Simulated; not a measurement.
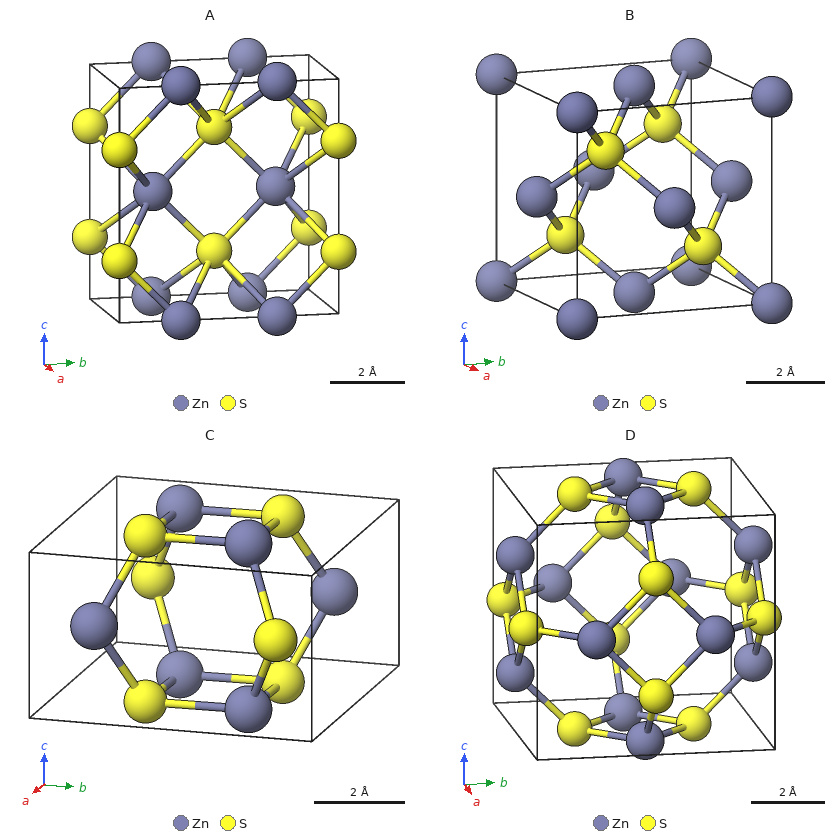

Four structures of ZnS, each relaxed to rest (conventional cells in solid outline, small ones repeated, each panel with its own scale). Method: DFT PBE, scalar-relativistic, plane waves, PAW, without spin polarisation.

Question: Give the type and space group of each panel.

Answer: A: 8 atoms a cell on a body-centred orthorhombic lattice, Immm; B: zinc blende (sphalerite type), F-43m; C: 8 atoms a cell on a primitive tetragonal lattice, P4_2/mnm; D: 12 atoms a cell on a primitive cubic lattice, Pm-3n.

Question: Which of these is lowest in energy, and how far above it do the others lie?

Answer: B, then C (+41 meV/atom), D (+106 meV/atom) and A (+585 meV/atom), energies at zero smearing.

Question: Collect the results in a table.

Answer:
| panel | structure | E − E(lowest) (meV/atom) | volume (Å³/atom) | gap (eV) |
| --- | --- | --- | --- | --- |
| B | F-43m | 0 | 20.1 | 3.59 |
| C | P4_2/mnm | 41 | 21.2 | 2.17 |
| D | Pm-3n | 106 | 25.1 | 1.99 |
| A | Immm | 585 | 18.1 | metal |

Some of these may be structure types tried for this composition rather than known phases, and the most stable form need not be among them. Gaps are taken on the k-mesh, the band path or extra points of each run.

Wall-clock times: PBE single point (32 atoms), 37 s on 4 threads; PBE cell relaxation (3 runs, 4 to 12 atoms), 52 s to 2 min each on one thread. They ran on various Arm Neoverse and Intel Xeon processors. This isn't a like-for-like benchmark. The hosts were shared, so the times are rough. The program was a development build.
